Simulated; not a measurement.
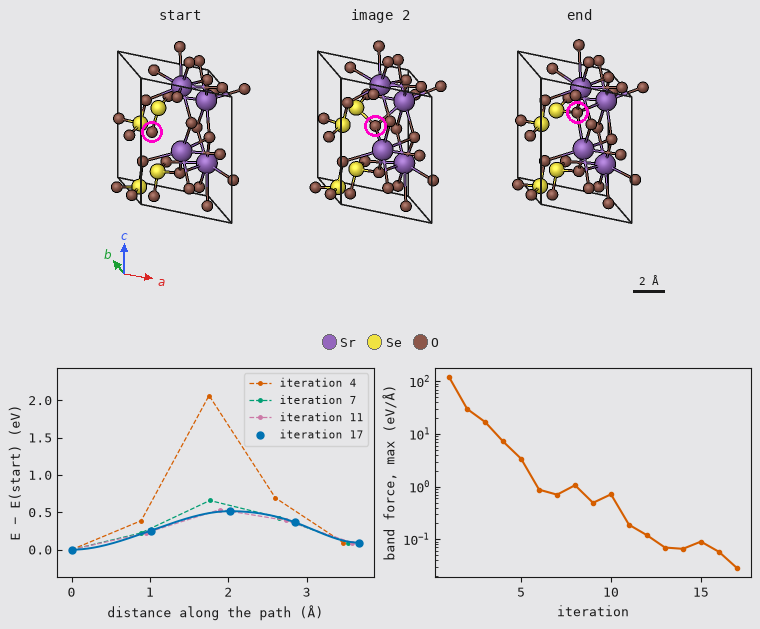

A nudged-elastic-band calculation for a defect cell of composition Sr4Se4O11 with an O vacancy (19 atoms in the cell). Images are numbered from 0 (start) to 4 (end). The plot follows the band through its iterations. The picture is a ball-and-stick view of the simulation cell (origin moved), seen slightly off an axis. The moving atom is ringed, with any periodic copies. Bonds to atoms that aren't drawn are left out.

Level of theory: DFT, PAW plane waves, PBE.

The input:
```yaml
crystal:
  lattice:
    - [6.585051, 0.0, 0.0]
    - [0.0, 5.487275, 0.0]
    - [-2.673308, 0.0, 8.520616]
  atoms:
    - { symbol: Sr, position: [0.70269508, 0.25374561, 0.17372283] }
    - { symbol: Sr, position: [0.29681871, 0.75428878, 0.32826901] }
    - { symbol: Se, position: [0.1599348, 0.2499889, 0.03286129] }
    - { symbol: Se, position: [0.84611297, 0.74896884, 0.4691426] }
    - { symbol: O, position: [0.10696149, 0.25159475, 0.33494872] }
    - { symbol: O, position: [0.89741017, 0.74654217, 0.1659326] }
    - { symbol: O, position: [0.32772488, 0.48050536, 0.08591585] }
    - { symbol: O, position: [0.6724606, 0.98328211, 0.41545877] }
    - { symbol: O, position: [0.66833037, 0.51659028, 0.40950329] }
    - { symbol: O, position: [0.33262462, 0.02121958, 0.09055673] }
    - { symbol: Sr, position: [0.70050372, 0.24298087, 0.67416378] }
    - { symbol: Sr, position: [0.29258672, 0.74823043, 0.82241687] }
    - { symbol: Se, position: [0.15867664, 0.25726643, 0.53098086] }
    - { symbol: Se, position: [0.83951727, 0.74991287, 0.96680613] }
    - { symbol: O, position: [0.11191722, 0.24390589, 0.83690709] }
    - { symbol: O, position: [0.8955194, 0.75030784, 0.66418446] }
    - { symbol: O, position: [0.32685552, 0.48226163, 0.58395146] }
    - { symbol: O, position: [0.67095832, 0.98445806, 0.91093718] }
    - { symbol: O, position: [0.67580279, 0.51705891, 0.91317789] }
kpoints:
  mp_grid: { grid: [2, 3, 2] }
magnetization:
  spin_polarized: false
scf:
  occupations: { method: gaussian, width: 0.1 }
hamiltonian:
  pseudopotentials: { kind: paw }
  xc: pbe
basis:
  ecutwfc: 420
neb:
  images: 3
  relax_end_points: true
  climbing: true
  f_tol: 0.05
  max_iterations: 40
  order_check: false
  final_atoms:
    - { symbol: Sr, position: [0.70269508, 0.25374561, 0.17372283] }
    - { symbol: Sr, position: [0.29681871, 0.75428878, 0.32826901] }
    - { symbol: Se, position: [0.1599348, 0.2499889, 0.03286129] }
    - { symbol: Se, position: [0.84611297, 0.74896884, 0.4691426] }
    - { symbol: O, position: [0.32437011, 0.01413747, 0.58519103] }
    - { symbol: O, position: [0.89741017, 0.74654217, 0.1659326] }
    - { symbol: O, position: [0.32772488, 0.48050536, 0.08591585] }
    - { symbol: O, position: [0.6724606, 0.98328211, 0.41545877] }
    - { symbol: O, position: [0.66833037, 0.51659028, 0.40950329] }
    - { symbol: O, position: [0.33262462, 0.02121958, 0.09055673] }
    - { symbol: Sr, position: [0.70050372, 0.24298087, 0.67416378] }
    - { symbol: Sr, position: [0.29258672, 0.74823043, 0.82241687] }
    - { symbol: Se, position: [0.15867664, 0.25726643, 0.53098086] }
    - { symbol: Se, position: [0.83951727, 0.74991287, 0.96680613] }
    - { symbol: O, position: [0.11191722, 0.24390589, 0.83690709] }
    - { symbol: O, position: [0.8955194, 0.75030784, 0.66418446] }
    - { symbol: O, position: [0.32685552, 0.48226163, 0.58395146] }
    - { symbol: O, position: [0.67095832, 0.98445806, 0.91093718] }
    - { symbol: O, position: [0.67580279, 0.51705891, 0.91317789] }
```

Command:
```bash
dft run input.yaml --threads 4 --pin off --max-ram 8192MiB --backend cpu --events-out ev --progress --plain --runs-dir out
```

> Did the band converge, and can the barrier be trusted?

The run is converged, with reservations. The band converged in 17 iterations. The largest component of the band force went from 120 to 0.029 eV/Å. The climbing image converged on the top of the path. Its curvatures weren't checked. The first iteration put the highest image at 36.62 eV. Forward barrier 0.52 eV, backward barrier 0.42 eV, with image 2 at the top; the reaction energy is +0.09 eV.

Limits of the set-up: the periodic images lie only 5.5 Å apart, so the values are limited by the cell's size.

The run took 8.9 min on 4 threads of Arm Neoverse V2 (shared host), peak memory 1.6 GiB.
